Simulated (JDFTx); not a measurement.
# Ti$_{2}$O: geometry relaxation (part 3 of 3)

The same run, continued: Ti$_{2}$O (P-3m1, 3 atoms in the cell); Kohn-Sham DFT of a periodic cell, TPSS, SG15-PBE-1.2 (JDFTx 1.7.0 (patched build)); cutoff 1360.57 eV, 2×2×2 k-mesh, fermi-dirac of 0.05 eV. The structure derives from an entry of the Crystallography Open Database. The run did not end well. The settings are looser than a standard set-up, so the numbers are not reference values.

What the program printed, continued
```
# Strain tensor in Cartesian coordinates:
[   -0.0465557            0            0  ]
[            0   -0.0465557            0  ]
[            0            0     0.121152  ]

# Stress tensor in Cartesian coordinates [Eh/a0^3]:
[ -9.84205e-06            0            0  ]
[            0 -9.84205e-06            0  ]
[            0            0  1.51506e-05  ]

# Ionic positions in lattice coordinates:
ion Ti   0.333333333333333   0.666666666666667   0.724440021586974 1
ion Ti   0.666666666666667   0.333333333333333   0.275559978413026 1
ion O  -0.000000000000000   0.000000000000000   0.000000000000000 1

# Forces in Cartesian coordinates:
force Ti   0.000000000000000   0.000000000000000  -0.000181405604478 1
force Ti   0.000000000000000   0.000000000000000   0.000181405604479 1
force O  -0.000000000000000   0.000000000000000  -0.000000000000000 1

# Energy components:
   Eewald =     -103.8815844467153795
       EH =       24.0518691825730251
     Eloc =      -77.0771035123629247
      Enl =      -11.7147533322735971
      Exc =      -17.8988882030657876
       KE =       55.0586062315005904
-------------------------------------
     Etot =     -131.4618540803440681
       TS =        0.0016376613615840
-------------------------------------
        F =     -131.4634917417056386

LatticeMinimize: Iter:  10  F: -131.463491741705639  |grad|_K:  8.382e-04  alpha:  1.000e+00  linmin: -6.442e-01

-------- Electronic minimization -----------
Will mix electronic and kinetic density at each iteration.
	FillingsUpdate:  mu: +0.563943031  nElectrons: 30.000000
	FillingsUpdate:  mu: +0.563454488  nElectrons: 30.000000
SCF: Cycle:  0   F: -131.463416691771187   dF: +1.073e-05   |Residual|: 1.548e-02   |deigs|: 4.141e-06
	FillingsUpdate:  mu: +0.563781129  nElectrons: 30.000000
SCF: Cycle:  1   F: -131.463489012001361   dF: -7.232e-05   |Residual|: 7.969e-03   |deigs|: 4.979e-04
	FillingsUpdate:  mu: +0.563820593  nElectrons: 30.000000
[... 8 further cycles ...]
SCF: Cycle: 10   F: -131.463496202448937   dF: -7.053e-10   |Residual|: 2.081e-05   |deigs|: 1.144e-06
	FillingsUpdate:  mu: +0.563917921  nElectrons: 30.000000
SCF: Cycle: 11   F: -131.463496202651356   dF: -2.024e-10   |Residual|: 9.016e-06   |deigs|: 2.545e-07
SCF: Converged (|Delta E|<1.000000e-09 for 2 iters).

Setting wave functions to eigenvectors of Hamiltonian
LatticeMinimize: 	Wolfe criterion not satisfied: alpha: 1  (E-E0)/|gdotd0|: -0.99353  gdotd/gdotd0: 0.982695 (taking cubic step)

-------- Electronic minimization -----------
Will mix electronic and kinetic density at each iteration.
	FillingsUpdate:  mu: +0.563917921  nElectrons: 30.000000
	FillingsUpdate:  mu: +0.562938494  nElectrons: 30.000000
SCF: Cycle:  0   F: -131.463192448943886   dF: +3.750e-05   |Residual|: 3.091e-02   |deigs|: 1.653e-05
	FillingsUpdate:  mu: +0.563585861  nElectrons: 30.000000
SCF: Cycle:  1   F: -131.463479296808316   dF: -2.868e-04   |Residual|: 1.631e-02   |deigs|: 9.917e-04
	FillingsUpdate:  mu: +0.563664596  nElectrons: 30.000000
[... 9 further cycles ...]
SCF: Cycle: 11   F: -131.463504779352434   dF: -6.185e-10   |Residual|: 1.339e-05   |deigs|: 3.793e-07
	FillingsUpdate:  mu: +0.563863961  nElectrons: 30.000000
SCF: Cycle: 12   F: -131.463504779596036   dF: -2.436e-10   |Residual|: 5.813e-06   |deigs|: 1.705e-07
SCF: Converged (|Delta E|<1.000000e-09 for 2 iters).

Setting wave functions to eigenvectors of Hamiltonian
LatticeMinimize: 	Wolfe criterion not satisfied: alpha: 3  (E-E0)/|gdotd0|: -2.90376  gdotd/gdotd0: 0.916186 (taking cubic step)

-------- Electronic minimization -----------
Will mix electronic and kinetic density at each iteration.
	FillingsUpdate:  mu: +0.563863961  nElectrons: 30.000000
	FillingsUpdate:  mu: +0.561884168  nElectrons: 30.000000
SCF: Cycle:  0   F: -131.462324469126628   dF: +9.741e-05   |Residual|: 6.158e-02   |deigs|: 6.601e-05
	FillingsUpdate:  mu: +0.563165387  nElectrons: 30.000000
SCF: Cycle:  1   F: -131.463417897536146   dF: -1.093e-03   |Residual|: 3.322e-02   |deigs|: 1.956e-03
	FillingsUpdate:  mu: +0.563336556  nElectrons: 30.000000
[... 10 further cycles ...]
SCF: Cycle: 12   F: -131.463518840627927   dF: -8.986e-10   |Residual|: 2.022e-05   |deigs|: 9.242e-07
	FillingsUpdate:  mu: +0.563736564  nElectrons: 30.000000
SCF: Cycle: 13   F: -131.463518840933688   dF: -3.058e-10   |Residual|: 1.237e-05   |deigs|: 1.883e-07
SCF: Converged (|Delta E|<1.000000e-09 for 2 iters).

Setting wave functions to eigenvectors of Hamiltonian
# Lattice vectors:
R =
[      5.27539      -2.6377            0  ]
[            0      4.56862            0  ]
[            0            0      9.94003  ]
unit cell volume = 239.568

# Strain tensor in Cartesian coordinates:
[   -0.0437702            0            0  ]
[            0   -0.0437702            0  ]
[            0            0      0.11607  ]

# Stress tensor in Cartesian coordinates [Eh/a0^3]:
[ -1.06695e-05            0            0  ]
[            0 -1.06695e-05            0  ]
[            0            0  5.97725e-06  ]

# Ionic positions in lattice coordinates:
ion Ti   0.333333333333333   0.666666666666667   0.724099378775575 1
ion Ti   0.666666666666667   0.333333333333333   0.275900621224425 1
ion O  -0.000000000000000   0.000000000000000   0.000000000000000 1

# Forces in Cartesian coordinates:
force Ti  -0.000000000000000   0.000000000000000   0.000337648950912 1
force Ti  -0.000000000000000  -0.000000000000000  -0.000337648950912 1
force O   0.000000000000000   0.000000000000000   0.000000000000000 1

# Energy components:
   Eewald =     -103.8672409250667670
       EH =       24.0341409113473929
     Eloc =      -77.0675621663247483
      Enl =      -11.7095721759293898
      Exc =      -17.8961522821176651
       KE =       55.0443770281384701
-------------------------------------
     Etot =     -131.4620096099527018
       TS =        0.0015092309809823
-------------------------------------
        F =     -131.4635188409336877

LatticeMinimize: Iter:  11  F: -131.463518840933688  |grad|_K:  7.907e-04  alpha:  7.000e+00  linmin: -6.266e-01

-------- Electronic minimization -----------
Will mix electronic and kinetic density at each iteration.
	FillingsUpdate:  mu: +0.563736564  nElectrons: 30.000000
	FillingsUpdate:  mu: +0.562641829  nElectrons: 30.000000
SCF: Cycle:  0   F: -131.463257030240584   dF: -7.749e-05   |Residual|: 4.786e-02   |deigs|: 2.130e-05
	FillingsUpdate:  mu: +0.562844309  nElectrons: 30.000000
SCF: Cycle:  1   F: -131.463496487085024   dF: -2.395e-04   |Residual|: 1.584e-02   |deigs|: 1.243e-03
	FillingsUpdate:  mu: +0.562955666  nElectrons: 30.000000
[... 8 further cycles ...]
SCF: Cycle: 10   F: -131.463525351980991   dF: -3.868e-10   |Residual|: 2.201e-05   |deigs|: 1.186e-06
	FillingsUpdate:  mu: +0.562808592  nElectrons: 30.000000
SCF: Cycle: 11   F: -131.463525352236189   dF: -2.552e-10   |Residual|: 7.185e-06   |deigs|: 9.602e-07
SCF: Converged (|Delta E|<1.000000e-09 for 2 iters).

Setting wave functions to eigenvectors of Hamiltonian
# Lattice vectors:
R =
[      5.28209     -2.64104            0  ]
[            0      4.57442            0  ]
[            0            0      9.93162  ]
unit cell volume = 239.973

# Strain tensor in Cartesian coordinates:
[   -0.0425568            0            0  ]
[            0   -0.0425568            0  ]
[            0            0     0.115126  ]

# Stress tensor in Cartesian coordinates [Eh/a0^3]:
[ -2.85304e-06            0            0  ]
[            0 -2.85304e-06            0  ]
[            0            0  1.21026e-05  ]

# Ionic positions in lattice coordinates:
ion Ti   0.333333333333333   0.666666666666667   0.724217626576298 1
ion Ti   0.666666666666667   0.333333333333333   0.275782373423702 1
ion O  -0.000000000000000   0.000000000000000   0.000000000000000 1

# Forces in Cartesian coordinates:
force Ti  -0.000000000000000  -0.000000000000000   0.000118185907531 1
force Ti   0.000000000000000   0.000000000000000  -0.000118185907531 1
force O  -0.000000000000000  -0.000000000000000   0.000000000000000 1

# Energy components:
   Eewald =     -103.8019303117433907
       EH =       24.0632855730251514
     Eloc =      -77.1581074501288242
      Enl =      -11.7083357142988884
      Exc =      -17.8940585394598166
       KE =       55.0371104747188511
-------------------------------------
     Etot =     -131.4620359678869477
       TS =        0.0014893843492312
-------------------------------------
        F =     -131.4635253522361893

LatticeMinimize: Iter:  12  F: -131.463525352236189  |grad|_K:  5.237e-04  alpha:  1.000e+00  linmin: -5.637e-01

-------- Electronic minimization -----------
Will mix electronic and kinetic density at each iteration.
	FillingsUpdate:  mu: +0.562808592  nElectrons: 30.000000
	FillingsUpdate:  mu: +0.563288177  nElectrons: 30.000000
SCF: Cycle:  0   F: -131.463506203889693   dF: -8.873e-05   |Residual|: 1.778e-02   |deigs|: 6.042e-06
	FillingsUpdate:  mu: +0.563234228  nElectrons: 30.000000
SCF: Cycle:  1   F: -131.463524405321579   dF: -1.820e-05   |Residual|: 5.857e-03   |deigs|: 2.849e-04
	FillingsUpdate:  mu: +0.563160404  nElectrons: 30.000000
[... 7 further cycles ...]
SCF: Cycle:  9   F: -131.463528393687454   dF: -5.310e-10   |Residual|: 1.409e-05   |deigs|: 4.112e-07
	FillingsUpdate:  mu: +0.563133959  nElectrons: 30.000000
SCF: Cycle: 10   F: -131.463528393978777   dF: -2.913e-10   |Residual|: 8.753e-06   |deigs|: 5.329e-07
SCF: Converged (|Delta E|<1.000000e-09 for 2 iters).

Setting wave functions to eigenvectors of Hamiltonian
# Lattice vectors:
R =
[      5.28422     -2.64211            0  ]
[            0      4.57627            0  ]
[            0            0       9.9208  ]
unit cell volume = 239.905

# Strain tensor in Cartesian coordinates:
[   -0.0421697            0            0  ]
[            0   -0.0421697            0  ]
[            0            0     0.113911  ]

# Stress tensor in Cartesian coordinates [Eh/a0^3]:
[ -5.39754e-06            0            0  ]
[            0 -5.39754e-06            0  ]
[            0            0  4.40507e-06  ]

# Ionic positions in lattice coordinates:
ion Ti   0.333333333333333   0.666666666666667   0.724257621748679 1
ion Ti   0.666666666666667   0.333333333333333   0.275742378251321 1
ion O  -0.000000000000000   0.000000000000000  -0.000000000000000 1

# Forces in Cartesian coordinates:
force Ti   0.000000000000000  -0.000000000000000   0.000033312542747 1
force Ti  -0.000000000000000  -0.000000000000000  -0.000033312542746 1
force O  -0.000000000000000  -0.000000000000000  -0.000000000000000 1

# Energy components:
   Eewald =     -103.8098899688008174
       EH =       24.0596515998131686
     Eloc =      -77.1470215653084921
      Enl =      -11.7080700225244350
      Exc =      -17.8943450504258124
       KE =       55.0376237871444829
-------------------------------------
     Etot =     -131.4620512201018983
       TS =        0.0014771738768777
-------------------------------------
        F =     -131.4635283939787769

LatticeMinimize: Iter:  13  F: -131.463528393978777  |grad|_K:  3.460e-04  alpha:  1.000e+00  linmin: -7.778e-01

-------- Electronic minimization -----------
Will mix electronic and kinetic density at each iteration.
	FillingsUpdate:  mu: +0.563133959  nElectrons: 30.000000
```

Trajectory as extended XYZ (Å, eV, eV/Å), 14 frames, from step=0 to step=13
```
3
Lattice="2.9194 0.0000 0.0000 -1.4597 2.5283 0.0000 0.0000 0.0000 4.7130" Properties=species:S:1:pos:R:3:forces:R:3 step=0 energy=-3576.86458
Ti    0.0000    1.6855    3.3993    0.0000   0.0000   1.9454
Ti    1.4597    0.8428    1.3137    0.0000   0.0000  -1.9454
O     0.0000    0.0000    0.0000    0.0000   0.0000   0.0000
3
Lattice="2.9179 0.0000 0.0000 -1.4589 2.5270 0.0000 0.0000 0.0000 4.7510" Properties=species:S:1:pos:R:3:forces:R:3 step=1 energy=-3576.99332
Ti    0.0000    1.6846    3.4469    0.0000   0.0000   1.3468
Ti    1.4589    0.8423    1.3041    0.0000   0.0000  -1.3468
O     0.0000    0.0000    0.0000    0.0000   0.0000   0.0000
3
Lattice="2.9135 0.0000 0.0000 -1.4568 2.5232 0.0000 0.0000 0.0000 4.8698" Properties=species:S:1:pos:R:3:forces:R:3 step=2 energy=-3577.16431
Ti    0.0000    1.6821    3.5700    0.0000   0.0000  -0.2186
Ti    1.4568    0.8411    1.2998    0.0000   0.0000   0.2186
O     0.0000    0.0000    0.0000    0.0000   0.0000   0.0000
3
Lattice="2.9101 0.0000 0.0000 -1.4551 2.5203 0.0000 0.0000 0.0000 4.9245" Properties=species:S:1:pos:R:3:forces:R:3 step=3 energy=-3577.20177
Ti    0.0000    1.6802    3.6063    0.0000   0.0000  -0.1577
Ti    1.4551    0.8401    1.3183    0.0000   0.0000   0.1577
O     0.0000    0.0000    0.0000    0.0000   0.0000   0.0000
3
Lattice="2.8917 0.0000 0.0000 -1.4458 2.5043 0.0000 0.0000 0.0000 5.0431" Properties=species:S:1:pos:R:3:forces:R:3 step=4 energy=-3577.25153
Ti    0.0000    1.6695    3.6894    0.0000   0.0000  -0.2827
Ti    1.4458    0.8348    1.3537    0.0000   0.0000   0.2827
O     0.0000    0.0000    0.0000    0.0000   0.0000   0.0000
3
Lattice="2.8610 0.0000 0.0000 -1.4305 2.4777 0.0000 0.0000 0.0000 5.1071" Properties=species:S:1:pos:R:3:forces:R:3 step=5 energy=-3577.27604
Ti    0.0000    1.6518    3.7296    0.0000   0.0000  -0.3734
Ti    1.4305    0.8259    1.3775    0.0000   0.0000   0.3734
O     0.0000    0.0000    0.0000    0.0000   0.0000   0.0000
3
Lattice="2.8190 0.0000 0.0000 -1.4095 2.4414 0.0000 0.0000 0.0000 5.2302" Properties=species:S:1:pos:R:3:forces:R:3 step=6 energy=-3577.29777
Ti    0.0000    1.6276    3.8051    0.0000   0.0000  -0.3131
Ti    1.4095    0.8138    1.4251    0.0000   0.0000   0.3131
O     0.0000    0.0000    0.0000    0.0000   0.0000   0.0000
3
Lattice="2.7926 0.0000 0.0000 -1.3963 2.4185 0.0000 0.0000 0.0000 5.2444" Properties=species:S:1:pos:R:3:forces:R:3 step=7 energy=-3577.30268
Ti    0.0000    1.6123    3.8076    0.0000   0.0000  -0.1906
Ti    1.3963    0.8062    1.4368    0.0000   0.0000   0.1906
O     0.0000    0.0000    0.0000    0.0000   0.0000   0.0000
3
Lattice="2.7849 0.0000 0.0000 -1.3925 2.4118 0.0000 0.0000 0.0000 5.2991" Properties=species:S:1:pos:R:3:forces:R:3 step=8 energy=-3577.30320
Ti    0.0000    1.6079    3.8392    0.0000   0.0000  -0.0040
Ti    1.3925    0.8039    1.4599    0.0000   0.0000   0.0040
O     0.0000    0.0000    0.0000    0.0000   0.0000   0.0000
3
Lattice="2.7834 0.0000 0.0000 -1.3917 2.4105 0.0000 0.0000 0.0000 5.2890" Properties=species:S:1:pos:R:3:forces:R:3 step=9 energy=-3577.30372
Ti    0.0000    1.6070    3.8319    0.0000   0.0000  -0.0105
Ti    1.3917    0.8035    1.4572    0.0000   0.0000   0.0105
O     0.0000    0.0000    0.0000    0.0000   0.0000   0.0000
3
Lattice="2.7835 0.0000 0.0000 -1.3917 2.4106 0.0000 0.0000 0.0000 5.2840" Properties=species:S:1:pos:R:3:forces:R:3 step=10 energy=-3577.30385
Ti    0.0000    1.6070    3.8279    0.0000   0.0000  -0.0093
Ti    1.3917    0.8035    1.4561    0.0000   0.0000   0.0093
O     0.0000    0.0000    0.0000    0.0000   0.0000   0.0000
3
Lattice="2.7916 0.0000 0.0000 -1.3958 2.4176 0.0000 0.0000 0.0000 5.2600" Properties=species:S:1:pos:R:3:forces:R:3 step=11 energy=-3577.30459
Ti    0.0000    1.6117    3.8088    0.0000   0.0000   0.0174
Ti    1.3958    0.8059    1.4512    0.0000   0.0000  -0.0174
O     0.0000    0.0000    0.0000    0.0000   0.0000   0.0000
3
Lattice="2.7952 0.0000 0.0000 -1.3976 2.4207 0.0000 0.0000 0.0000 5.2556" Properties=species:S:1:pos:R:3:forces:R:3 step=12 energy=-3577.30477
Ti    0.0000    1.6138    3.8062    0.0000   0.0000   0.0061
Ti    1.3976    0.8069    1.4494    0.0000   0.0000  -0.0061
O     0.0000    0.0000    0.0000    0.0000   0.0000   0.0000
3
Lattice="2.7963 0.0000 0.0000 -1.3981 2.4217 0.0000 0.0000 0.0000 5.2499" Properties=species:S:1:pos:R:3:forces:R:3 step=13 energy=-3577.30485
Ti    0.0000    1.6144    3.8023    0.0000   0.0000   0.0017
Ti    1.3981    0.8072    1.4476    0.0000   0.0000  -0.0017
O     0.0000    0.0000    0.0000    0.0000   0.0000   0.0000
```

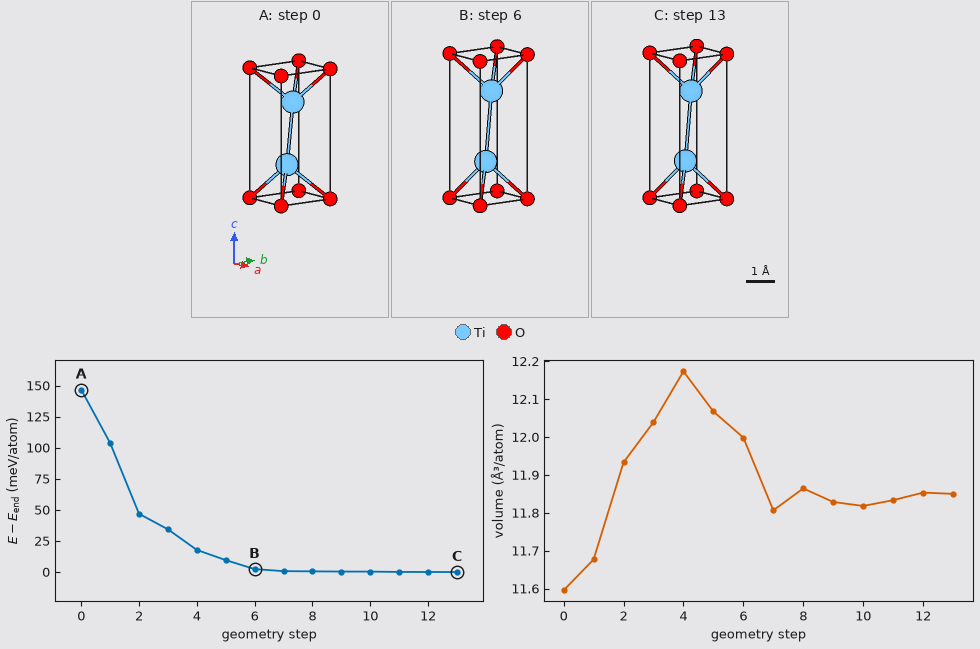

Fig. 1: Frames of the relaxation (ball-and-stick view of the cell of the calculation, seen slightly off an axis) above the curves, on which the letters mark them (steps are counted from 0).

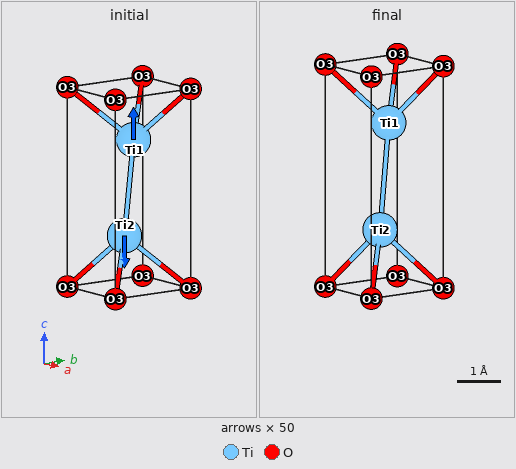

Fig. 2: Before (left) and after (right) the relaxation, at one scale (ball-and-stick view of the cell of the calculation, seen slightly off an axis). The blue arrows give the displacements (without the part carried along by the change of the cell), magnified 50 times. The run was cut off at its time limit before it had confirmed the relaxation, so the last structure need not be the relaxed one. The energy falls by 147 meV per atom in 13 geometry steps. Largest force component: 1.9 eV/Å at the start, 0.0017 eV/Å at the end. The largest moves relative to the cell, 0.016 Å, are those of Ti1 and Ti2. O stays in place. The volume changes by +2.2 %, with a = b 2.919 → 2.796 Å (−4.2 %), c 4.713 → 5.250 Å (+11.4 %). Among the contacts that change: Ti1–Ti2 2.682 → 2.855 Å, Ti1–Ti1 2.919 → 2.796 Å, Ti1–O3 2.137 → 2.168 Å. Among the angles that change: Ti1–O3–Ti2 93.8° → 99.7°, Ti1–O3–Ti1 86.2° → 80.3°. The space group stays P-3m1 (No. 164). (Atoms are counted from 1 in the order of the input.)

The run was set up as follows.

The input
```
lattice \
    2.9194000000    -1.4597000000     0.0000000000 \
    0.0000000000     2.5282745638     0.0000000000 \
    0.0000000000     0.0000000000     4.7130000000
latt-scale 1.889726124626 1.889726124626 1.889726124626
coords-type Lattice
ion Ti     0.3333333333     0.6666666667     0.7212600000 1
ion Ti     0.6666666667     0.3333333333     0.2787400000 1
ion O      0.0000000000     0.0000000000     0.0000000000 1

ion-species pseudo/Ti.upf
ion-species pseudo/O.upf
elec-cutoff 50 400
elec-ex-corr mgga-TPSS
kpoint-folding 2 2 2
elec-smearing Fermi 0.0018374661
elec-n-bands 22
electronic-SCF nIterations 100 energyDiffThreshold 1e-09
electronic-minimize nIterations 30 energyDiffThreshold 1e-7
forces-output-coords Cartesian
lattice-minimize nIterations 40 energyDiffThreshold 1e-6

dump-name run.$VAR
dump End Ecomponents EigStats BandEigs Kpoints Forces Stress ElecDensity KEdensity
```

Launch command:
```bash
jdftx -c 1 -i Ti2O.in -o Ti2O.out
```

What the run reported

```tsv
quantity	value
outcome	stopped at the time limit
space group (tolerance 0.01 Å)	P-3m1 (164)
electrons treated	30
free energy	−3577.3048 eV
Fermi energy	15.324 eV
pressure	0.06 GPa
final volume	35.55 Å³
largest force (length of the vector) at the end	0.002 eV/Å
final cell	a = 2.796 Å, b = 2.796 Å, c = 5.250 Å, α = 90.00°, β = 90.00°, γ = 120.00°
hardware	1 thread of Intel Xeon @ 2.50GHz (Skylake/Cascade Lake), 32 GiB of memory available, shared host
```

Diagnosis

Settings chosen away from the usual ones: functional set to TPSS. The run was cut off by its time limit, so the output is incomplete. Points of doubt noted for this run: coarse mesh; metagga forces on grid.
